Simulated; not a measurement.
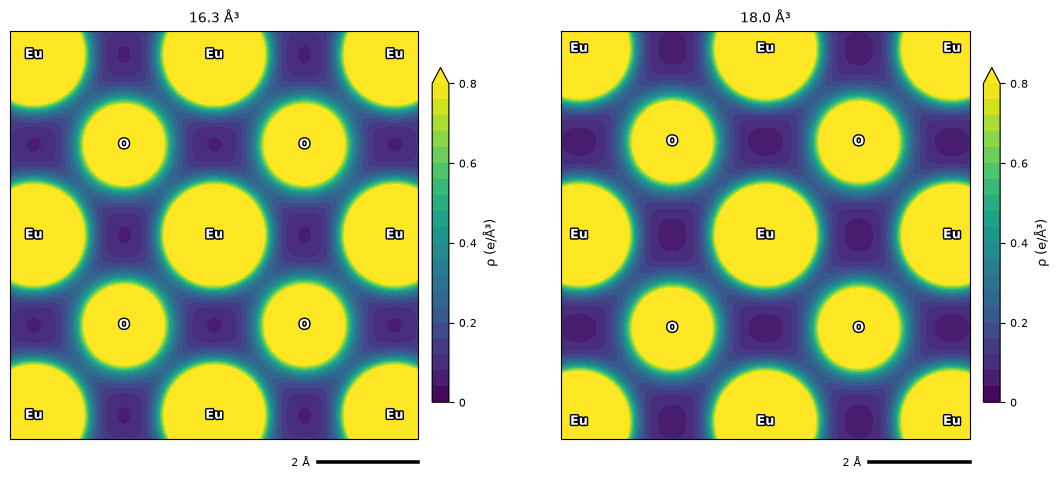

EuO. The valence pseudo-density of cells scaled evenly to different volumes (given per atom above each panel), on the (011) plane of each (indices in the axes of the cell below), at one length scale and on one colour scale.

No Hubbard U on the f states and no spin–orbit coupling; spin-polarised.

Method: Kohn-Sham DFT of a periodic cell, PBE, built-in PAW.

In a PAW calculation such maps are meaningful between the atoms, not at the nuclei.

The largest cell:

```yaml
crystal:
  lattice:
    - [0.00000, 2.62239, 2.62239]
    - [2.62239, 0.00000, 2.62239]
    - [2.62239, 2.62239, 0.00000]
  atoms:
    - { symbol: Eu, position: [0.00000, 0.00000, 0.00000] }
    - { symbol: O, position: [0.50000, 0.50000, 0.50000] }
```

| volume (Å³/atom) | Eu–O contact in the plane (Å) | ρ at its midpoint (e/Å³) | pressure (GPa) | largest moment (μB) | 
| --- | --- | --- | --- | --- |
| 16.33 | 2.537 | 0.295 | −0.7 | 6.59 | 
| 17.69 | 2.606 | ? | ? | ? | 
| 18.03 | 2.622 | 0.244 | −8.0 | 6.66 | 

> What values belong in the row with question marks?

Over the known rows ln ρ falls by 2.23 per Å of Eu–O distance (the line through the two), which gives 0.253 e/Å³ at 2.606 Å; the calculation gives 0.254 e/Å³. For the pressure, a straight line in volume between the neighbouring rows gives −6.5 GPa; the calculation gives −6.9, lower because pressure rises ever faster on compression. For the largest moment, a straight line in volume between the neighbouring rows gives 6.65 μB; the calculation gives 6.65.

Time and hardware: 3 timed runs behind this (PBE single point; inputs of 2 atoms) needed 4.7 to 5.3 s of wall time each, on one thread of Intel Xeon at 2.3 GHz. Launch command: `dft run input.yaml --threads 1 --pin off --max-ram 3584MiB --backend cpu --events-out ev --progress --plain --runs-dir out`. The hosts were shared, so the times are rough. The program was a development build.
